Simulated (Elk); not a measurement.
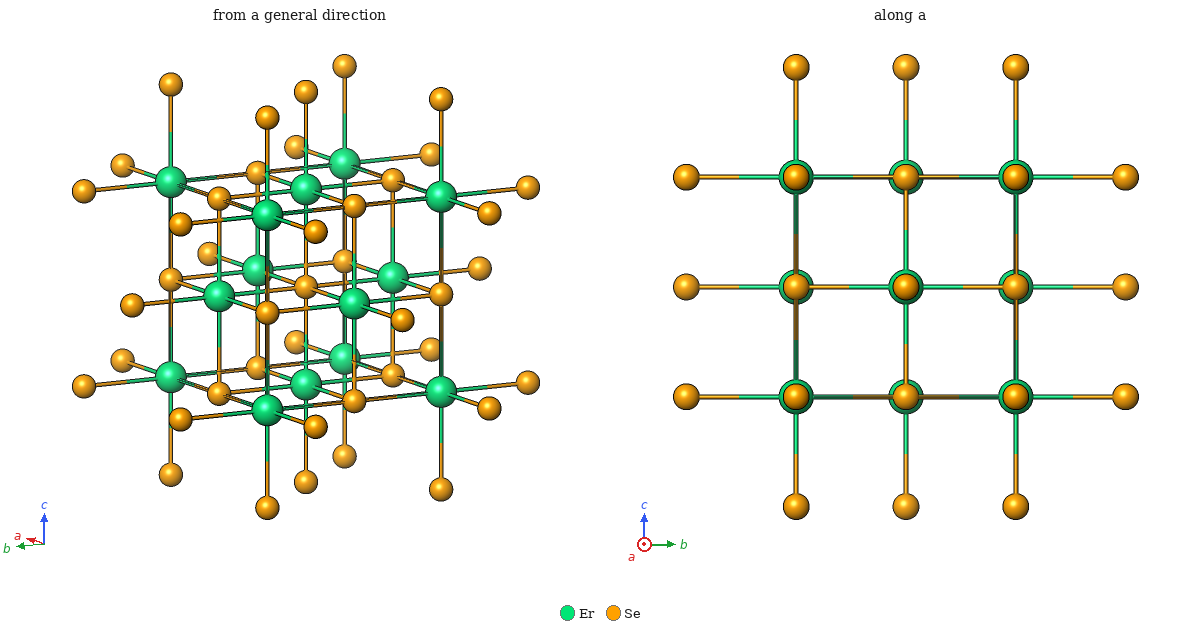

Ball-and-stick drawing of the structure, looking from a general direction and along the a axis. One conventional unit cell is framed, with atoms on its boundary repeated. Some neighbours outside the box are added.

The box has a = 5.75 Å, b = 5.75 Å, c = 5.75 Å, α = 90.00°, β = 90.00°, γ = 90.00°.

Sticks mark Er–Se up to 3.62 Å (cut-off distances).

The composition is ErSe.

Q: Identify the Bravais lattice.

A: Face-centred cubic.

Q: Name the space group.

A: Fm-3m (No. 225), with Er on 4a and Se on 4b.

Q: What is the topology of the bonding, in broad terms?

A: The bonds build a three-dimensional framework.

Provenance: a structure listed in the Materials Project. The cell was then strained or its atoms displaced on purpose. A calculation with Elk used it as input.

Run time: the Elk run behind this (2 atoms in its input) took 4.5 min (wall time) on one thread (processor not recorded).
